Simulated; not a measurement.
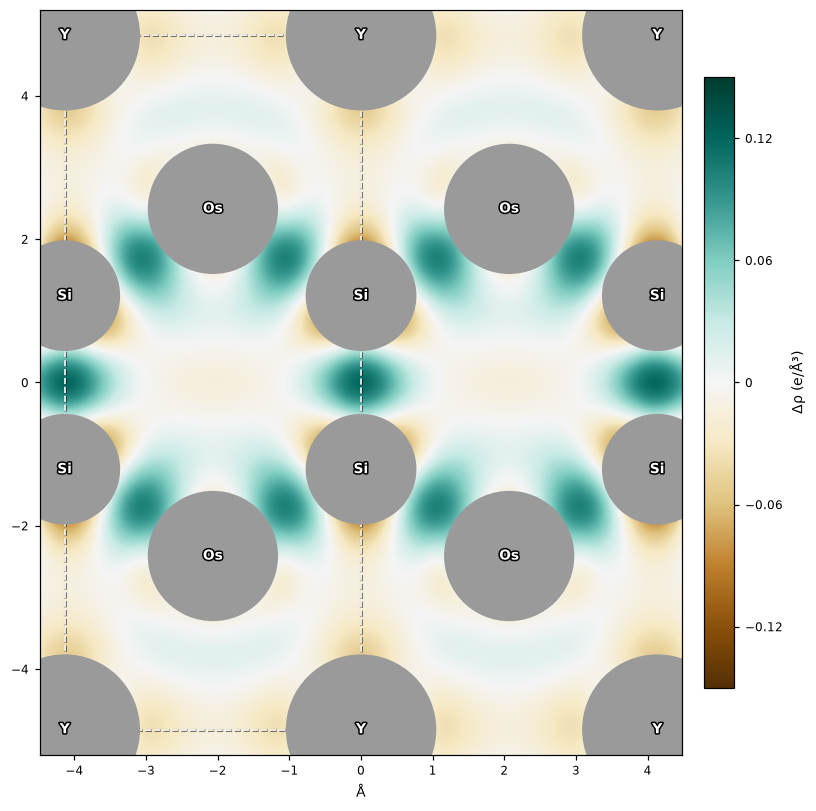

Figure 1: YSi2Os2. Bonding charge density, ρ(crystal) − Σ ρ(neutral atoms): a map on the (010) plane of the conventional cell, with grey discs over the atomic cores. Cores are masked to 1.0 Å (Y), 0.8 Å (Si) and 0.9 Å (Os).

Space group I4/mmm; not relaxed (largest force 0.3 eV/Å); the calculation finds a residual pressure of about 3 GPa at this fixed cell.

Computed with an electronic-structure code, DFT PBE, scalar-relativistic, plane waves, PAW.

Core electrons are frozen (PAW), so the fields are smoothed inside the atomic spheres.

Describe the bonding charge.

Answer. Os–Si (2.40 Å): Δρ is +0.1 e/Å³ at the midpoint, where it peaks: bond charge of a polar bond.
- Si–Si (2.42 Å): Δρ is +0.12 e/Å³ at the midpoint, where it peaks: a build-up of bond charge.
- Os–Os (2.92 Å): Δρ is +0.03 e/Å³ at the midpoint (this contact isn't in the plane drawn).
- Si–Y (3.17 Å): Δρ is −0.014 e/Å³ at the midpoint, so little or no bond charge builds up halfway (this contact isn't in the plane drawn).
- Over the whole cell, outside the masked cores, the largest gain, 0.12 e/Å³, lies 1.2 Å from a silicon nucleus, and the largest loss lies at the edge of the masked core of Os.
- In all about 0.21 e an atom is rearranged against the free atoms.
- Bader charges: Y +1.71, Si +0.48 and Os −1.34 e. Among metals such charges hang on how the charge between the atoms is shared out.

The run took 67 s on 1 thread of Arm Neoverse V1, with other jobs on the host, peak memory 0.42 GiB.
